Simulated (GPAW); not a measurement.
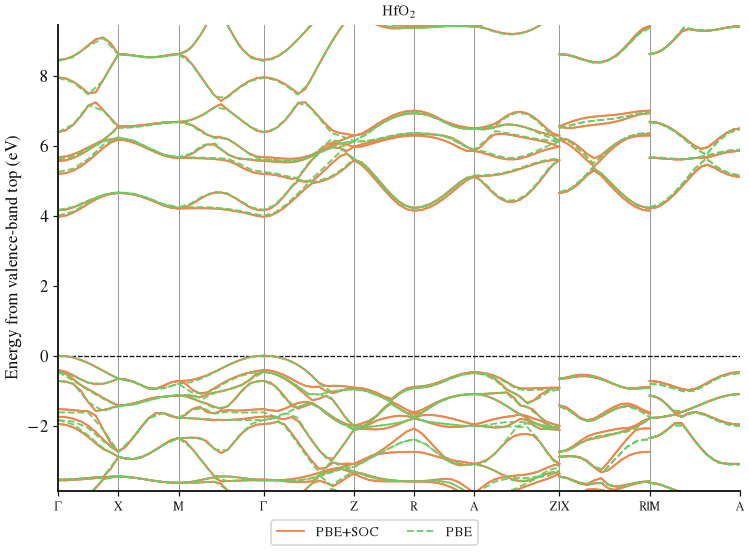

Band structures of rutile-type HfO₂, space group P4_2/mnm, 6 atoms in the cell (a = 4.814 Å, c = 3.205 Å (tetragonal axes)), by two methods on the same cell. Each is counted from its own valence-band top.

What changes from one method to the other?

PBE+SOC gives a gap of 3.97 eV along the path and PBE gives a gap of 4.00 eV along the path.

Settings. PBE+SOC: GPAW PAW data sets (gpaw-data 1.2.1), spin-orbit coupling, no magnetisation, 5×5×6 k mesh, 800 eV cutoff, Fermi-Dirac smearing of 0.05 eV (GPAW). PBE: GPAW PAW data sets (gpaw-data 1.2.1), no spin polarisation, no spin-orbit coupling, 6×6×8 k mesh, 800 eV cutoff, Fermi-Dirac smearing of 0.05 eV (GPAW 26.7.0).

Bands are joined in order of energy. The cell is at 9 GPa in PBE and 9 GPa in PBE+SOC. LDA, GGA and most meta-GGA functionals understate gaps. The usual form of HfO2 is monoclinic. PBE+SOC: spin-orbit coupling was added after a scalar SCF, so levels and gaps hold it while energy, forces, pressure and moments don't. PBE+SOC: this program's spin-orbit splittings come out too wide for heavy elements.

Time and hardware: of two timed runs behind this (PBE band structure; inputs of 6 atoms), the shorter took 4.7 min of wall time and the longer 4.8 min, on one thread of Arm Neoverse V1. The hosts were shared with other jobs.
